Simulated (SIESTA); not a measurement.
**Energy of SiO$_{2}$ along an even scaling of the cell**

System: SiO$_{2}$ (P6₂22, 9 atoms in the cell).
Method: Kohn-Sham DFT of a periodic cell, LDA, PseudoDojo 0.4 standard, converted to PSML, no spin polarisation (SIESTA 5.4.2).

The 7 runs differ only in the geometry, by an even scaling of the cell at fixed fractional positions. The structure derives from a Materials Project entry.

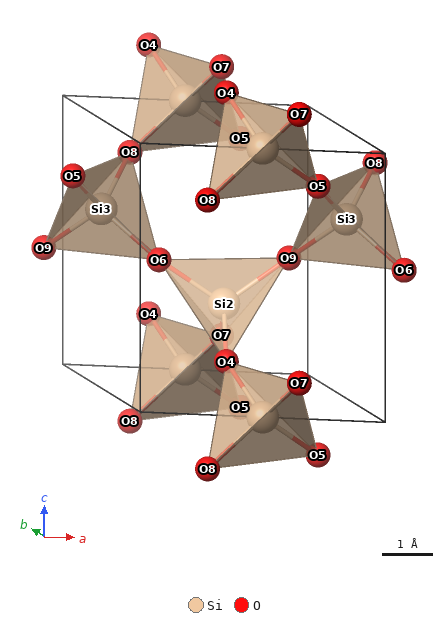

Figure 1. The structure of run 4 (polyhedral view of the cell of the calculation, seen slightly off an axis; polyhedra are completed across the faces of the cell; atoms are numbered from 1 in the order of the input). An atom can appear more than once, as a periodic image.

### Input of run 4
```
SystemName                      SiO2
SystemLabel                     SiO2
NumberOfSpecies                 2
NumberOfAtoms                   9
%block ChemicalSpeciesLabel
  1  14 Si
  2   8 O
%endblock ChemicalSpeciesLabel

LatticeConstant                 1.0 Ang
%block LatticeVectors
     5.0610887587     0.0000000000     0.0000000000
    -2.5305443793     4.3830314358     0.0000000000
     0.0000000000     0.0000000000     5.5405014100
%endblock LatticeVectors
AtomicCoordinatesFormat         Fractional
%block AtomicCoordinatesAndAtomicSpecies
     0.5000000000     0.0000000000     0.0000000000  1  Si
     0.5000000000     0.5000000000     0.3333333333  1  Si
     0.0000000000     0.5000000000     0.6666666667  1  Si
     0.4172565700     0.2086282850     0.1666666667  2  O
     0.7913717150     0.2086282850     0.8333333333  2  O
     0.2086282850     0.4172565700     0.5000000000  2  O
     0.5827434300     0.7913717150     0.1666666667  2  O
     0.2086282850     0.7913717150     0.8333333333  2  O
     0.7913717150     0.5827434300     0.5000000000  2  O
%endblock AtomicCoordinatesAndAtomicSpecies

%block kgrid.MonkhorstPack
    4   0   0  0.0
    0   4   0  0.0
    0   0   4  0.0
%endblock kgrid.MonkhorstPack
XC.Functional                   LDA
XC.Authors                      PW92
PAO.BasisSize                   DZP
PAO.EnergyShift                 0.003 Ry
Mesh.Cutoff                     800 Ry
OccupationFunction              FD
ElectronicTemperature           0.05 eV
MaxSCFIterations                120
SCF.MustConverge                false
SCF.Mixer.Method                Pulay
SCF.Mixer.Weight                0.25
SCF.Mixer.History               8
SCF.DM.Tolerance                5.0e-05
SCF.H.Tolerance                 1.0e-03 eV
WriteForces                     true
Charge.Mulliken                 end
```

Command:
```bash
siesta SiO2.fdf > SiO2.out 2>&1
```

Lattice vectors (Å) and fractional positions of run 4:
```
   5.061089    0.000000    0.000000
  -2.530544    4.383031    0.000000
   0.000000    0.000000    5.540501
Si  0.500000  0.000000  0.000000
Si  0.500000  0.500000  0.333333
Si  0.000000  0.500000  0.666667
O   0.417257  0.208628  0.166667
O   0.791372  0.208628  0.833333
O   0.208628  0.417257  0.500000
O   0.582743  0.791372  0.166667
O   0.208628  0.791372  0.833333
O   0.791372  0.582743  0.500000
```

Run 3 differs from it as follows:
```diff
-     5.0610887587     0.0000000000     0.0000000000
-    -2.5305443793     4.3830314358     0.0000000000
-     0.0000000000     0.0000000000     5.5405014100
+     5.0271206966     0.0000000000     0.0000000000
+    -2.5135603482     4.3536142311     0.0000000000
+     0.0000000000     0.0000000000     5.5033157164
```

### Results, with one run withheld

```csv
run,volume per atom (Å³),"free energy per atom, from the lowest run given (meV)",pressure (GPa),gap on the mesh (eV)
1,12.837,27.79,11.87,6.02
2,13.110,11.48,7.36,5.93
3,13.383,?,?,?
4,13.656,0.00,−0.37,5.70
5,13.929,3.52,−3.68,5.57
6,14.202,12.41,−6.70,5.43
7,14.475,26.19,−9.41,5.28
```

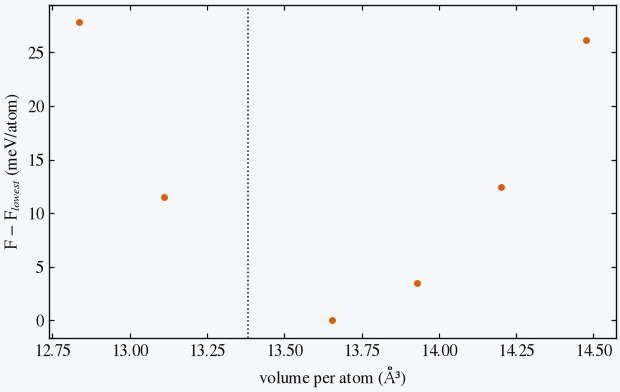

Figure 2. Free energy per atom of the runs given; the dotted line marks run 3.

Fit the runs given and predict run 3.

A cubic polynomial in V^(−2/3) (the Birch–Murnaghan form), fitted to the 6 runs given, misses them by at most 0.01 meV per atom. With x = V^(−2/3) − 0.17482 Å⁻², it reads F = 0.086412 − 503.53 x + 5.4864e+05 x² + 47.063 x³ (meV per atom). At run 3 it gives 2.45 meV per atom, and the run itself gives 2.45. The slope of the fit gives a pressure −dF/dV of 3.30 GPa there, and the run prints 3.31 GPa. The fit has its minimum at 13.627 Å³ per atom, where V d²F/dV² gives 176 GPa. Cell shape and fractional positions are held, so this is the stiffness under even scaling; the relaxed bulk modulus wasn't computed. The gap on the mesh goes, without turning, from 6.02 eV in run 1 to 5.28 eV in run 7; run 3 has 5.82 eV. These are gaps of this functional on this mesh, which can miss the band edges; they aren't the measured gap.

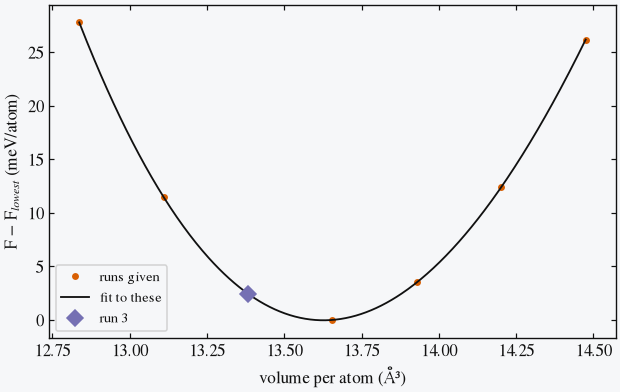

Figure 3. The fit and the withheld run.

### Some lines of the output (run 3)
```
[...]
outcell: Cell volume (Ang**3)        :    120.4464
stepf: Fermi-Dirac step function
siesta: Etot    =     -3041.728035
siesta: FreeEng =     -3041.728035
        iscf     Eharris(eV)        E_KS(eV)     FreeEng(eV)     dDmax    Ef(eV) dHmax(eV)
siesta: E_KS(eV) =            -3052.2767
siesta: E_KS - E_eggbox =     -3052.2767
siesta: Etot    =     -3052.276729
siesta: FreeEng =     -3052.276729
siesta:         Fermi =      -5.617226
siesta: Cell volume =        120.446361 Ang**3
    Orbital volume contribution        =           5.081554 eV
```

Notes: Points of doubt noted for this run: mulliken charges of long orbitals. With a small basis of atomic orbitals these values can differ much from converged plane-wave results.

Cost: 7 timed runs behind this (LDA single point; inputs of 9 atoms) took 86 s to 1.7 min of wall time each (median 95 s), on one thread of Arm Neoverse V1. Launch command of the longest: `siesta < SiO2.fdf > SiO2.out 2>&1`. The hosts were shared with other jobs.
